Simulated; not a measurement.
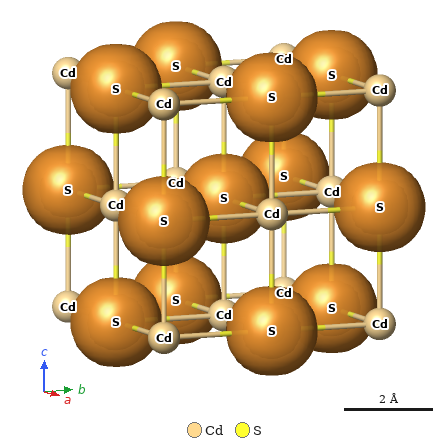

The picture shows: CdS. Isosurface of the ELF at 0.8 (orange), seen slightly off an axis. Only the valence region is drawn (cores and ρ < 0.01 e/Å³ removed). Sticks mark near contacts.

Space group Fm-3m; a structure from a database of computed crystals, not necessarily the ambient phase; changed on purpose from its base cell (mode 4 frozen in at +0.000 Å, equal normal strain along x, y and z -0.0167); computed pressure about 5 GPa in this cell.

Theory: DFT r2SCAN, scalar-relativistic, plane waves, PAW.

```
Cd S
1.0
     5.36273    0.00000    0.00000
     0.00000    5.36273    0.00000
     0.00000    0.00000    5.36273
Cd S
4 4
Direct
  0.00000 0.00000 0.00000
  0.50000 0.50000 0.00000
  0.50000 0.00000 0.50000
  0.00000 0.50000 0.50000
  0.50000 0.00000 0.00000
  0.00000 0.50000 0.00000
  0.00000 0.00000 0.50000
  0.50000 0.50000 0.50000
```

### What do the ELF domains correspond to?

At this value the surface marks out four regions wrapped around S (the valence shell of each), counted in one cell of 8 atoms. Regions shared between cells count once.

Values along some short contacts:
Cd–S (2.68 Å): the ELF peaks at about 0.85 in the valence shell of S, 0.8 Å from its nucleus, and drops to about 0.15 between the two atoms.

### Does the calculation give a band gap?

It is gapped, with a Kohn–Sham gap of 0.74 eV on the k-point mesh (the band edges may lie off the mesh, which would make the gap smaller).

The r2SCAN single point behind this (2 atoms in its input) needed 4.1 s on one thread of Intel Xeon Platinum 8488C (Sapphire Rapids). Command: `dft run input.yaml --threads 1 --pin off --max-ram 2048MiB --backend cpu --events-out ev --progress --plain --runs-dir out`. The host was shared, and the program was a development build.
